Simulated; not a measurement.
# Density-of-states calculation of OsO2 (part 1 of 2)

The run: density-of-states calculation of OsO2 (P4₂/mnm, 6 atoms in the cell). Method and program: DFT PBE+U, spin-orbit coupling, plane waves, PAW, Ueff = 2 eV on Os d.

The structure derives from an entry of the Crystallography Open Database. Figures and captions count atoms from 1; the log counts them from 0 in places.

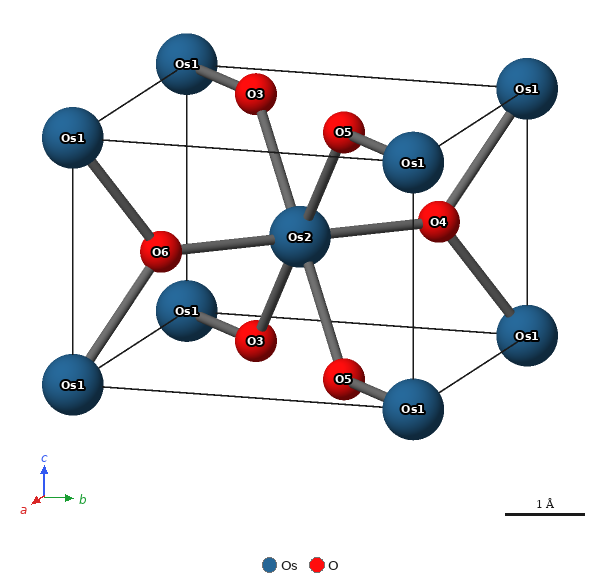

*The input geometry (ball-and-stick view of the cell of the calculation, seen slightly off an axis; atoms are numbered from 1 in the order of the input). An atom can appear more than once, as a periodic image.*

Near neighbours in the periodic cell (some may lie outside the picture): Os has 6 O at 1.97 to 2.03 Å; O has 3 Os at 1.97 to 2.03 Å.

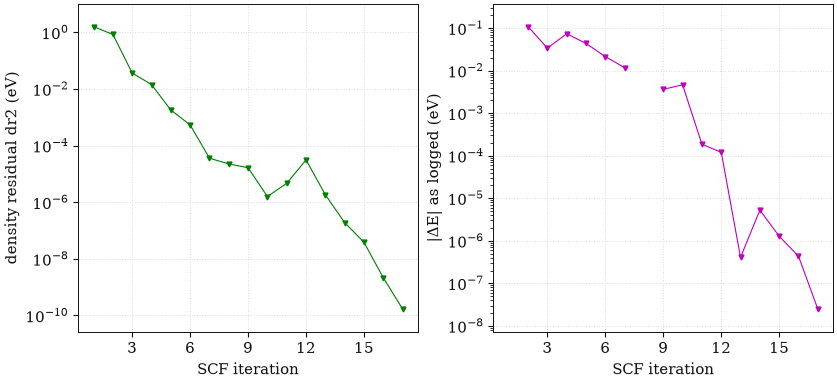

*Convergence of the self-consistent field: density residual dr2 and size of the energy change against the SCF iteration.*

The residual falls unevenly and jumps up by a factor of two or more 2 times on the way down.

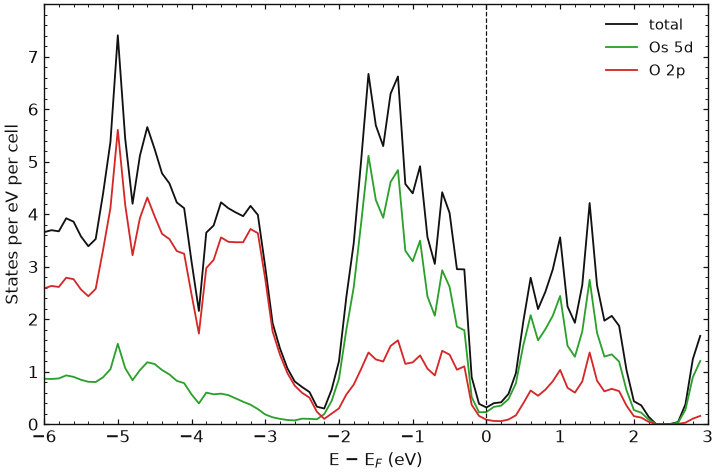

*Density of states (projected on Löwdin-orthogonalised atomic shells), with energies from the Fermi level.*

There are states at the Fermi level: a metal at this level of theory.

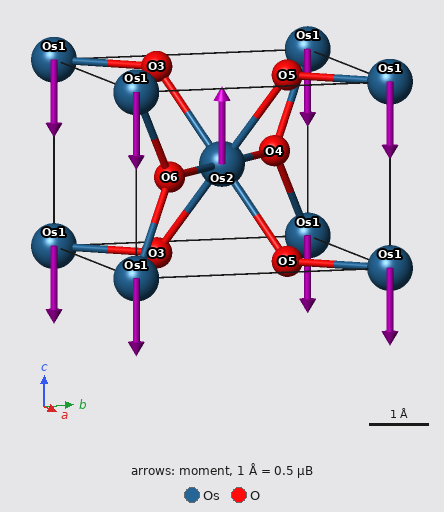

*Magnetic moments of the sites as pink arrows (ball-and-stick view of the cell of the calculation, seen slightly off an axis; atoms are numbered from 1 in the order of the input); small moments hardly show.*

Site moments: Os1, Os2 (0.67 μB). They are counted near the atoms and needn't add up to the moment of the cell.

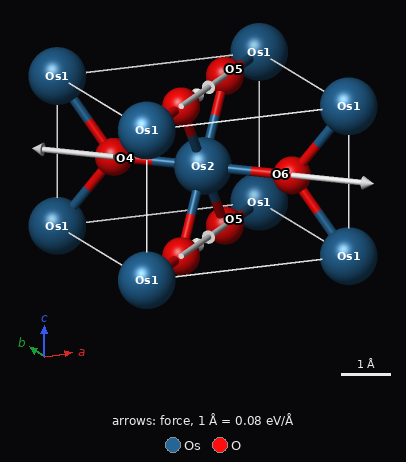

*Forces on the atoms as white arrows (ball-and-stick view of the cell of the calculation, seen slightly off an axis; atoms are numbered from 1 in the order of the input).*

The largest act on all 4 O atoms (0.14 eV/Å). The geometry is not a stationary point of this energy.

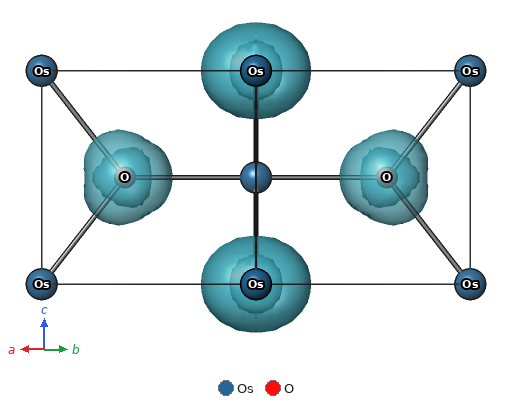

*Isosurface of the ELF at 0.75 (cyan), seen along [110]. Core shells and regions of very low density are left out. Sticks mark near contacts. The outline is the calculation cell.*

Profiles from the grid: Os–O (1.97 Å): the ELF is about 0.20 at the midpoint (no shared pair; the contact is polar). Os–O (2.03 Å): the ELF is about 0.15 at the midpoint (no shared pair; the contact is polar). The fields are those of the smooth PAW valence density.

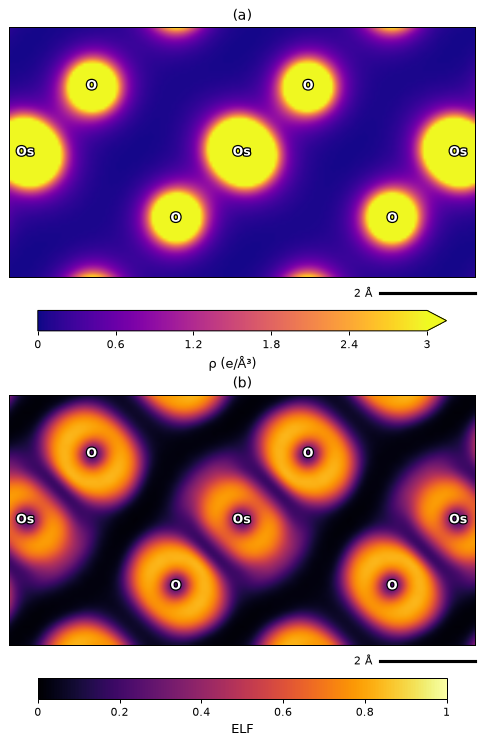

*(a) valence electron density; (b) electron localisation function on the (001) plane of the calculation cell.*

The section cuts through Os and O sites. Os–O (1.97 Å): the density is about 0.94 e/Å³ at the midpoint; the ELF is about 0.20 at the midpoint; a polar contact without a shared pair, in a metal. Away from the nuclei the density in this plane falls to 0.04 e/Å³ at its lowest. The strong features right at Os lie inside the PAW spheres (semicore, d or f shells) and say nothing about bonding.

These pictures come from the run below.

### The input
```yaml
crystal:
  lattice:
    - [4.5451798426, 1.528e-07, 0.0]
    - [1.528e-07, 4.5451798426, 0.0]
    - [0.0, 0.0, 3.2018383848]
  atoms:
    - { symbol: Os, position: [0.0, 0.0, 0.0], spin: 2.0, spin_axis: [0.0, 0.0, -1.0] }
    - { symbol: Os, position: [0.5, 0.5, 0.5], spin: 2.0, spin_axis: [0.0, 0.0, 1.0] }
    - { symbol: O, position: [0.3057485361, 0.3057485361, 0.0] }
    - { symbol: O, position: [0.1942512848, 0.8057487152, 0.5] }
    - { symbol: O, position: [0.6942514639, 0.6942514639, 0.0] }
    - { symbol: O, position: [0.8057487152, 0.1942512848, 0.5] }
basis:
  ecutwfc: 420
  ecutrho_ratio: 4
kpoints:
  mp_grid: { grid: [6, 6, 8] }
hamiltonian:
  xc: pbe
  hubbard:
    sites:
      - { species: Os, l: d, u_eff: 2.0, starting_ns: start.occupation_matrices }
    ns_hold: { iters: 6 }
scf:
  occupations: { method: gaussian, width: 0.05 }
  lower_state_search: "off"
output:
  forces: true
  stress: true
  eigenvalues: true
  populations: true
  hubbard: { sites: [{ species: Os, l: d }] }
  dos: { projected: true, de: 0.02 }
  write_density: true
  write_potential: true
  elf: true
  volumetric_format: npy
magnetization:
  noncollinear: true
  spin_orbit: true
```

Launched with:
```bash
dft run input.yaml --threads 4 --pin off --max-ram 7168MiB --backend cpu --events-out ev --progress --plain --runs-dir out
```

### What the program printed
```
Warning: the atoms were moved onto the symmetric positions of the space group found under crystal.symmetry.tolerance 1.0e-5 (fractional; no operation is sought that the atoms, as they stand in a round, miss by more than twice it, and no atom is moved by as much as it), and the run uses the moved positions. Before a round's move an operation carried an atom to 1.15e-6 Å from where it should land, the largest such distance. Atom 2 (counting from 0) moved farthest, by 5.76e-7 Å; the longest move in fractions of the cell, of whichever atom, is 0.01 of the tolerance, in 1 round. To run the atoms as typed, lower crystal.symmetry.tolerance until the operations that they miss are no longer found, or set crystal.symmetry.detect: false (a key that needs symmetry detection or time reversal refuses this as the deck is read). The positions used, in the order of the run's atom list: position: [0.0, 0.0, 0.0]; position: [0.5, 0.5, 0.5]; position: [0.30574862565, 0.30574862565, 0.0]; position: [0.19425137435000003, 0.80574862565, 0.5]; position: [0.69425137435, 0.69425137435, 0.0]; position: [0.80574862565, 0.19425137435000003, 0.5]; The lattice was moved too: crystal.lattice misses the space group found at crystal.symmetry.tolerance 1.0e-5 in a digit that the deck types, which is why this is a warning: making the lattice exact moves one of its numbers by a whole unit of that number's last typed decimal, or more. The operation that it misses by the most changes a squared length by the fraction 1.34e-7. The run uses the lattice that is a stretch of the typed one, with no rotation, onto the one that keeps every operation to a double's rounding (on a very oblique basis the stretch itself rounds by more); the deck's lattice vector that moved farthest moved by 1.53e-7 Å. To run the lattice as typed, set crystal.symmetry.tolerance under 1.34e-7, the least fraction by which an operation that the lattice misses changes a squared length (the same key also sets how far an atom may lie from its image, so lowering it can lose operations that the atoms keep only within it), or set crystal.symmetry.detect: false, as for the atoms. crystal.lattice made exact, in Å and degrees: [[4.545179842600002, 0.0, 0.0], [0.0, 4.545179842600002, 0.0], [0.0, 0.0, 3.2018383848]]. Pasted over the deck's crystal.lattice, beside positions in fractional coordinates, it runs the same cell (given as lengths and angles, that cell in the form's own orientation, a rigid turn of the misfit's size from the one run here, for which a checkpoint.post_process_only pass over this run's state can be refused: where this run relaxes nothing, give such a pass this deck's own crystal.lattice, as typed; behind a relaxation, as crystal.lattice, the state's own cell, identity.cell in its checkpoint.json), and a matrix so pasted ends this notice, except on a very skew basis of the lattice, where the rounding of the pasted numbers themselves can read as a misfit: the cell is then moved again, and that move is told again. The lattice as run is in this notice's lattice.as_run_ang field (Run.prep()["deck_notices"] in Python, the deck_notice line of an events file, deck_notices of dft run --dry-run=json, or deck_notices in record.json in the deck's checkpoint.write directory).
Warning: output.stress: scf.convergence.dr2_threshold = 1e-7 eV (the SCF's general default) is looser than the 6e-10 eV advised for a printed stress (1e-10 eV for each atom of the cell: 6). What an SCF threshold leaves in a stress goes as its square root, and in the free energy as the threshold itself, and one threshold admits the most on a small cell: of the crystals measured, under no hybrid functional and no lock of the moments, on runs that ended without the residual-converged pass, on stresses that held no estimate of that error, the worst erred by over 100 MPa in a component at 1e-7 eV an atom and by under 5 at 1e-10. Set scf.convergence.dr2_threshold to 6e-10 eV or tighter. The threshold is an SCF's pass mark: one that does not reach it within its budget of iterations ends unconverged, or closes short of it on a stop that the run arms, and scf.convergence.dr2_threshold's page says what that costs each kind of run
Os: projections on atomic orbitals take those of the free atom [Kr 4d10 4f14] 5s2 5p6 5d6 6s2, of charge +0.00 (hamiltonian.pseudopotentials.projection_atoms); the dataset's partial waves leave at most 2.6e-6 of an orbital's norm unspanned inside its sphere
O: projections on atomic orbitals take those of the free atom [He] 2s2 2p4, of charge +0.00 (hamiltonian.pseudopotentials.projection_atoms); the dataset's partial waves leave at most 1.5e-11 of an orbital's norm unspanned inside its sphere
hamiltonian.hubbard.sites[].starting_ns: atoms 0, 1 take their starting occupation matrices from start.occupation_matrices, whose run converged (SHA-256 )
Engine: dft, aarch64-unknown-linux-gnu
Pseudopotentials: kind: paw_fr
Pseudopotential: Os, paw_fr, valence charge 16, recommended cutoff 420 eV (normal), Os.paw#standard-fr
Pseudopotential: O, paw_fr, valence charge 6, recommended cutoff 420 eV (normal), O.paw#standard-fr
Functional definition: PBE
  parameter kappa = 0.804
  parameter beta = 0.06672455060314922
  exchange = pbe_x(kappa = kappa, mu = beta*pi^2/3)
  correlation = pbe_c(beta = beta)
Crystal: 6 atoms, lattice volume = 66.146 Å³
Basis set: ecut = 420 eV, 1275 PW (Γ), exchange–correlation on 64×64×48 points (8 copies of the dense FFT grid, shifted against one another)
Bands: 68, of which v1, the nominal top of the filled ones, is band 56 counted from 1 (55 counted from 0)
Symmetry: 8 space group operations + 8 with time reversal
Magnetic group: BNS 136.499 (UNI 1159), of the structure as read, at distance tolerance 4.0e-5 Å
k-points: 50 of 288 (time reversal used)
Projection manifold: j_resolved (fully-relativistic pseudo-atomic orbitals)
Non-local potential: Os, projectors of the file, l = 0: 3, l = 1: 4, l = 2: 4, l = 3: 2
Non-local potential: O, projectors of the file, l = 0: 2, l = 1: 4, l = 2: 2
PAW form: soft (Blöchl's): semilocal exchange-correlation on the pseudo side does not see the compensation charge
PAW one-centre angular grid: Os, 590 points (default); XC on 64 Gauss nodes
PAW one-centre angular grid: O, 110 points (default); XC on 64 Gauss nodes
Initial density: superposition of atomic densities (chi_scale 0.1, normalization cell, long waves kept (reshape's long-wave potential 0.00 eV rms))
Starting moments: Σ|m| = 4 μB on 2 of 6 sites
Initial wavefunctions: pseudopotential atomic-orbital guess
Functional: x = pbe(κ = 0.804, μ = 0.2195149727645171), c = pbe(β = 0.06672455060314922)
iter 1 solved again at ethr=2.84e-3 eV; its pass at ethr=3.10e-3 eV (dr2=1.59e0 eV) is discarded
```

Cost: the PBE+U single point with spin-orbit coupling behind this (6 atoms in its input) took 51 s on 4 threads of Arm Neoverse V2, with a peak memory of 1 GiB. The host was shared, so the time is rough. The program was a development build.
